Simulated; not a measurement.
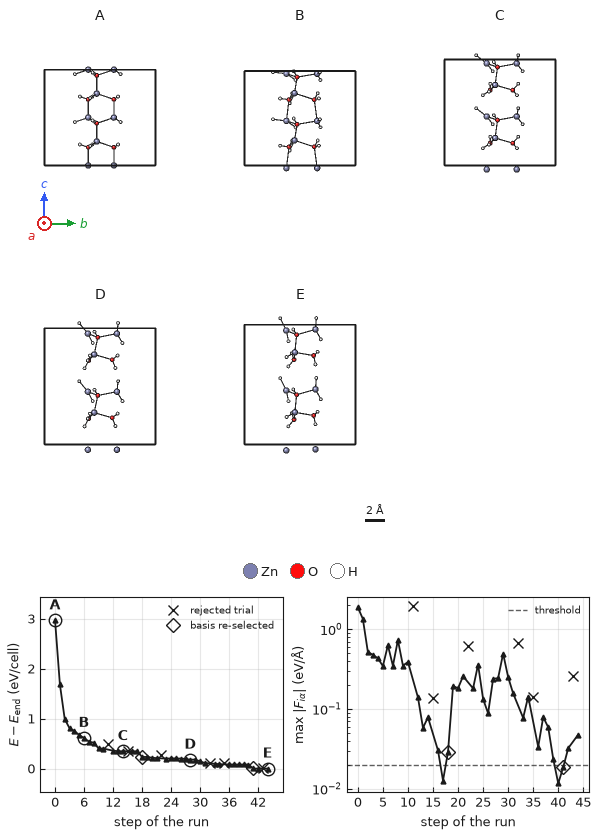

Frames of a relaxation of a wire of composition Zn3H10O3, marked on the history of the run. The picture is a ball-and-stick view of the 2 repeat of the cell, with the vacuum cut short, seen along the a axis.

Case: wire along [0 0 1], 6 atoms a period, capped with H.

Method: DFT PBE, scalar-relativistic, plane waves, PAW. Set-up: plane-wave cutoff 420 eV; k-point mesh 1 × 1 × 6; occupations gaussian; smearing width 0.05 eV; no spin polarisation; cell relaxed at fixed a, b, alpha, beta, gamma; force threshold 0.02 eV/Å; at most 45 steps.

Describe the path.

Answer. The relaxation stopped without meeting its thresholds, so the last structure isn't shown to be converged. After 36 accepted moves (44 points after the start) the energy has fallen by 2.966 eV per cell of the calculation. The largest force component goes from 1.9 to 0.048 eV/Å. The line search rejected the trial steps at points 11, 15, 22, 32, 35, 43 of the run, counted from 0. At 2 points the geometry stayed and the basis and grid were re-selected for the new cell (energy shift of 0.115 eV per cell of the calculation at most each time). The atom that moves furthest relative to the centre of the atoms is an H atom (1.59 Å). Largest moves by element: H 1.59 Å, O 0.87 Å, Zn 0.77 Å. Along the periodic axis the drawn cell goes c 10.587 → 13.243 Å (+25.1 %). Near-neighbour distances that change, for instance: O–Zn 2.007 → 3.847 Å, O–Zn 2.007 → 3.552 Å, O–Zn 1.999 → 2.167 Å, O–Zn 1.999 → 2.107 Å. Near contacts open, among them: O–Zn (2.01 → 3.55 Å), O–Zn (2.01 → 3.85 Å). Bond angles that change, for instance: H–Zn–H 110.3° → 153.7°, H–Zn–H 110.3° → 150.7°, O–Zn–O 110.3° → 90.6°. The run took 7.1 min on 4 threads of Arm Neoverse V1, on a shared host, peak memory 1.5 GiB. Energy changes below include the shifts from bases selected anew. From step 0 to 6: Zn and H atoms move most (0.52 Å), energy −2.352 eV per cell of the calculation. From step 6 to 14: H atoms move most (0.70 Å), energy −0.265 eV per cell of the calculation. From step 14 to 28: an O atom moves most (0.49 Å), energy −0.171 eV per cell of the calculation. From step 28 to 44: an O atom moves most (0.63 Å), energy −0.177 eV per cell of the calculation.

```csv
step,"E − E(0), meV/atom","largest force component, eV/Å",note
0,0.00,1.8865,
1,-79.99,1.3507,
2,-123.38,0.5198,
3,-134.90,0.4786,
4,-138.21,0.4329,
5,-143.45,0.3457,
6,-147.02,0.6299,
7,-151.57,0.3486,
8,-152.90,0.7313,
9,-160.09,0.3506,
10,-160.32,0.3886,
12,-162.90,0.1398,
14,-163.59,0.0786,
15,-163.44,0.1390,rejected
17,-163.63,0.0127,
19,-170.76,0.1947,
21,-172.23,0.2577,
23,-172.84,0.1816,
24,-172.53,0.3610,
26,-172.86,0.0883,
28,-174.27,0.2447,
30,-176.43,0.2514,
31,-178.31,0.1568,
33,-179.32,0.0774,
35,-178.85,0.1420,rejected
37,-180.16,0.0793,
39,-180.18,0.0237,
40,-180.21,0.0117,
42,-185.37,0.0323,
44,-185.35,0.0479,
```
